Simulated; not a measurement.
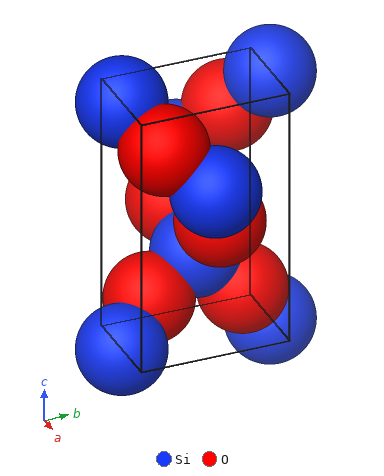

The crystal in a space-filling representation, seen slightly off an axis. The wireframe shows the conventional unit cell.

SiO2, space group P6_222 (No. 180), a = 4.70 Å, b = 4.70 Å, c = 6.03 Å, α = 90.00°, β = 90.00°, γ = 120.00°.

The calculation: DFT PBE, scalar-relativistic, plane waves, PAW, with a basis cut at 420 eV, a 6×6×4 k-point grid, Gaussian smearing of 0.05 eV, no spin polarisation.

What does the calculation say: metal or gapped?

Answer. An insulator at this level, with a gap of 5.44 eV on the k-mesh (the true edges may lie between mesh points, so the gap can be somewhat smaller).

Would the cell expand or shrink if it could?

Answer. The computed pressure is 15.8 GPa (compressed: it would expand). The stress isn't hydrostatic: its largest component is 19.8 GPa in size.

Provenance: a measured structure from the Crystallography Open Database. The cell was then strained or its atoms displaced on purpose. It was the input of a calculation with the program.

At this level of theory the run's own cell isn't at rest (compressed, at 16 GPa and force components up to 0.9 eV/Å), so its distances can differ from those at equilibrium, the more so the softer the solid.

Cost: the PBE single point behind this (9 atoms in its input) needed 3.3 s of wall time on 2 threads of Intel Xeon at 2.6 GHz (Ice Lake), with a peak memory of 0.39 GiB. Command: `dft run input.yaml --threads 2 --pin off --max-ram 5120MiB --backend cpu --events-out ev --progress --plain --runs-dir out`. The host was shared, and the program was a development build.
